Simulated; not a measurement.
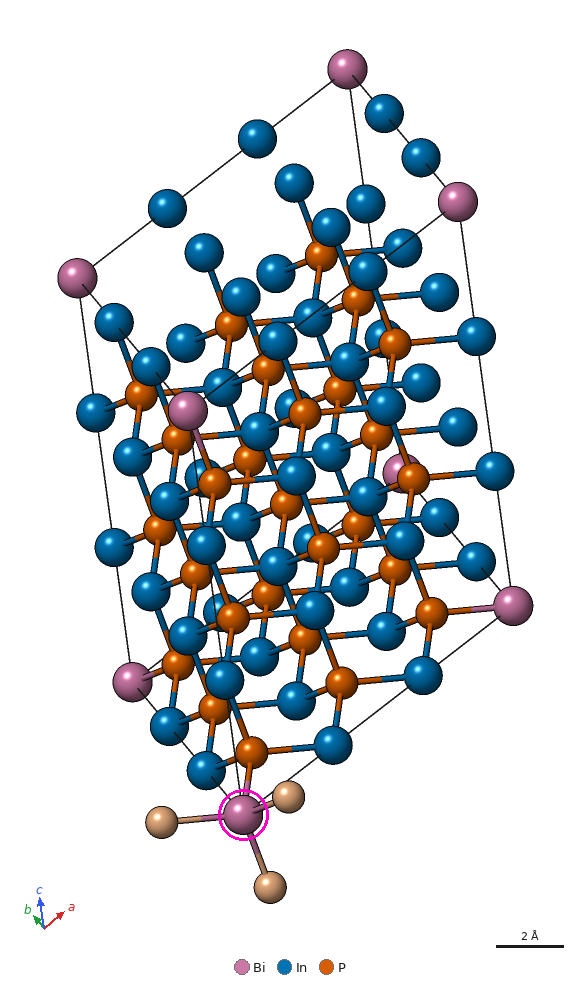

Ball-and-stick representation of a periodic structure, projected slightly off an axis. One simulation cell is outlined, and atoms on its boundary appear in each equivalent place. The neighbours of the ringed atom that lie outside the box are added in fainter colours.

Cell dimensions are a = 12.433 Å, b = 12.433 Å, c = 12.433 Å, α = 60.00°, β = 60.00°, γ = 60.00°.

The composition is In26BiP27.

Q: Lattice type?

A: Face-centred cubic.

Q: What element is marked by the ring, and how is it coordinated?

A: It is the only bismuth atom in the cell, bonded to four P in a tetrahedral arrangement at about 2.5 Å.

Q: Which atoms are bonded to In?

A: Four P in a tetrahedral arrangement at about 2.5 Å.

Q: What is the topology of the bonding, in broad terms?

A: The bonds build a three-dimensional framework.

Origin of the cell: a structure as deposited in the Crystallography Open Database, repeated into a supercell with a point defect put in. Earlier steps of the study, as a rule a relaxation of our own, may have changed the cell and positions, so they can lie some per cent off the listed ones. A calculation with the program used it as input.

At this level of theory the run's own cell isn't at rest (compressed, at 4 GPa and force components up to 1.0 eV/Å), so its distances can differ from those at equilibrium, the more so the softer the solid.

Cost: the run behind this (54 atoms in its input) took 70 s on 4 threads of Arm Neoverse V1, with a peak memory of 5.9 GiB. Command: `dft run input.yaml --threads 4 --pin off --max-ram 8192MiB --backend cpu --events-out ev --progress --plain --runs-dir out`. The host was shared, so the time is rough. The program was a development build.
